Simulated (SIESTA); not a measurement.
## A series of single points on CdSnAs₂

System: CdSnAs₂ (I-42d, 8 atoms in the cell).
Method: Kohn-Sham DFT of a periodic cell, LDA, PseudoDojo 0.4 standard, converted to PSML, no spin polarisation (SIESTA 5.4.2).

The 7 runs differ only in the geometry, by an even scaling of the cell at fixed fractional positions. The structure derives from a Materials Project entry.

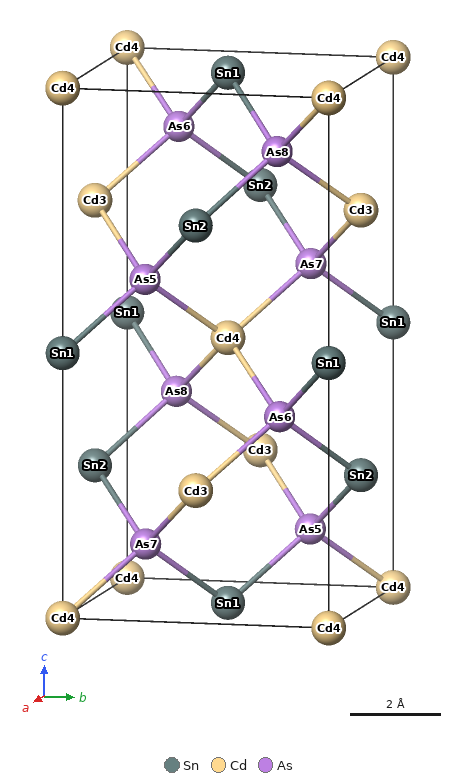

Figure 1. The structure of run 4 (ball-and-stick view of the cell 2 times as large as that of the calculation, set on its symmetry axes, seen slightly off an axis; atoms are numbered from 1 in the order of the input). An atom can appear more than once, as a periodic image.

## Input of run 4
```
SystemName                      CdSnAs2
SystemLabel                     CdSnAs2
NumberOfSpecies                 3
NumberOfAtoms                   8
%block ChemicalSpeciesLabel
  1  50 Sn
  2  48 Cd
  3  33 As
%endblock ChemicalSpeciesLabel

LatticeConstant                 1.0 Ang
%block LatticeVectors
    -3.0730450726     3.0730450726     6.0211645280
     3.0730450726    -3.0730450726     6.0211645280
     3.0730450726     3.0730450726    -6.0211645280
%endblock LatticeVectors
AtomicCoordinatesFormat         Fractional
%block AtomicCoordinatesAndAtomicSpecies
     0.5000000000     0.5000000000     0.0000000000  1  Sn
     0.2500000000     0.7500000000     0.5000000000  1  Sn
     0.7500000000     0.2500000000     0.5000000000  2  Cd
     0.0000000000     0.0000000000     0.0000000000  2  Cd
     0.8750000000     0.3796414100     0.0046414100  3  As
     0.1296414100     0.1250000000     0.5046414100  3  As
     0.3750000000     0.8703585900     0.9953585900  3  As
     0.6203585900     0.6250000000     0.4953585900  3  As
%endblock AtomicCoordinatesAndAtomicSpecies

%block kgrid.MonkhorstPack
    4   0   0  0.0
    0   4   0  0.0
    0   0   4  0.0
%endblock kgrid.MonkhorstPack
XC.Functional                   LDA
XC.Authors                      PW92
PAO.BasisSize                   DZP
PAO.EnergyShift                 0.003 Ry
Mesh.Cutoff                     800 Ry
OccupationFunction              FD
ElectronicTemperature           0.05 eV
MaxSCFIterations                120
SCF.MustConverge                false
SCF.Mixer.Method                Pulay
SCF.Mixer.Weight                0.25
SCF.Mixer.History               8
SCF.DM.Tolerance                5.0e-05
SCF.H.Tolerance                 1.0e-03 eV
WriteForces                     true
Charge.Mulliken                 end
%block PAO.Basis
  Sn 4
  n=5 0 2
    6.393 0.000
  n=5 1 2
    8.565 0.000
  n=4 2 2
    3.767 0.000
  n=5 2 1
    8.565
  Cd 5
  n=4 0 2
    2.630 0.000
  n=5 0 2
    7.445 0.000
  n=4 1 2
    2.973 0.000
  n=5 1 1
    7.445
  n=4 2 2
    4.594 0.000
  As 4
  n=4 0 2
    5.501 0.000
  n=4 1 2
    7.297 0.000
  n=3 2 2
    2.890 0.000
  n=4 2 1
    7.297
%endblock PAO.Basis
```

Command:
```bash
siesta CdSnAs2.fdf > CdSnAs2.out 2>&1
```

Run 6 differs from it as follows:
```diff
-    -3.0730450726     3.0730450726     6.0211645280
-     3.0730450726    -3.0730450726     6.0211645280
-     3.0730450726     3.0730450726    -6.0211645280
+    -3.1134845137     3.1134845137     6.1003994635
+     3.1134845137    -3.1134845137     6.1003994635
+     3.1134845137     3.1134845137    -6.1003994635
```

## Results, with one run withheld

```tsv
run	volume per atom (Å³)	free energy per atom, from the lowest run given (meV)	pressure (GPa)	gap on the mesh (eV)
1	26.725	2.47	1.41	0.11
2	27.294	0.00	0.01	0.11
3	27.862	2.19	−1.22	0.11
4	28.431	8.51	−2.31	0.11
5	28.999	18.48	−3.28	0.11
6	29.568	?	?	?
7	30.137	47.73	−4.88	0.11
```

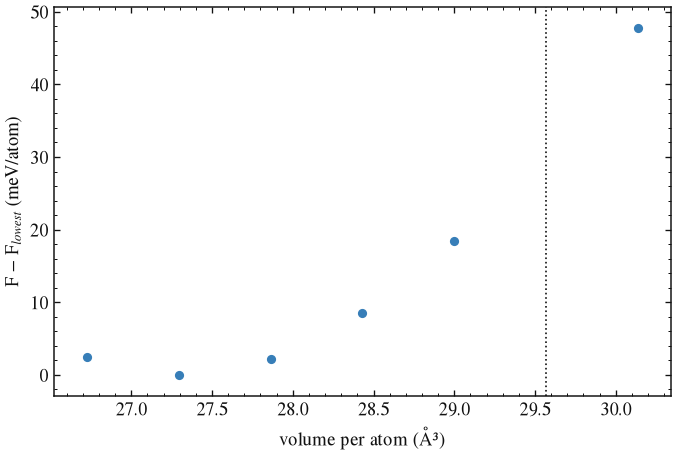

Figure 2. Free energy per atom of the runs given; the dotted line marks run 6.

Fit the runs given and predict run 6.

A cubic polynomial in V^(−2/3) (the Birch–Murnaghan form), fitted to the 6 runs given, misses them by at most 0.01 meV per atom. With x = V^(−2/3) − 0.10792 Å⁻², it reads F = 5.5568 − 4652.1 x + 9.6325e+05 x² + 4.1377e+06 x³ (meV per atom). At run 6 it gives 31.68 meV per atom, and the run itself gives 31.69. The slope of the fit gives a pressure −dF/dV of −4.14 GPa there, and the run prints −4.13 GPa. The fit has its minimum at 27.299 Å³ per atom, where V d²F/dV² gives 63 GPa. Cell shape and fractional positions are held, so this is the stiffness under even scaling; the relaxed bulk modulus wasn't computed.

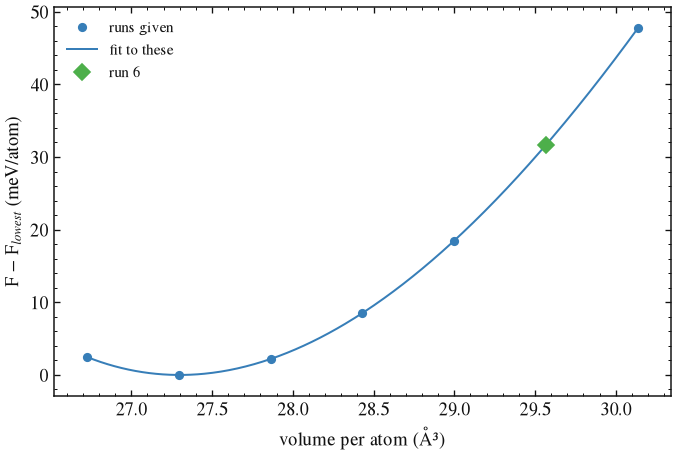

Figure 3. The fit and the withheld run.

## Some lines of the output (run 6)
```
[...]
outcell: Cell volume (Ang**3)        :    236.5439
stepf: Fermi-Dirac step function
siesta: Etot    =    -25343.965023
siesta: FreeEng =    -25343.968117
        iscf     Eharris(eV)        E_KS(eV)     FreeEng(eV)     dDmax    Ef(eV) dHmax(eV)
siesta: E_KS(eV) =           -25347.8162
siesta: E_KS - E_eggbox =    -25347.8162
siesta: Etot    =    -25347.816247
siesta: FreeEng =    -25347.819106
siesta:         Fermi =      -4.642066
siesta: Cell volume =        236.543863 Ang**3
    Orbital volume contribution        =           8.161840 eV
```

Notes: Points of doubt noted for this run: mulliken charges of long orbitals. With a small basis of atomic orbitals these values can differ much from converged plane-wave results.

Timing: 7 timed runs behind this (LDA single point; inputs of 8 atoms) took 2.5 to 3 min of wall time each (median 2.9 min), on one thread of Arm Neoverse V1. Launch command of the longest: `siesta < CdSnAs2.fdf > CdSnAs2.out 2>&1`. The hosts were shared with other jobs.
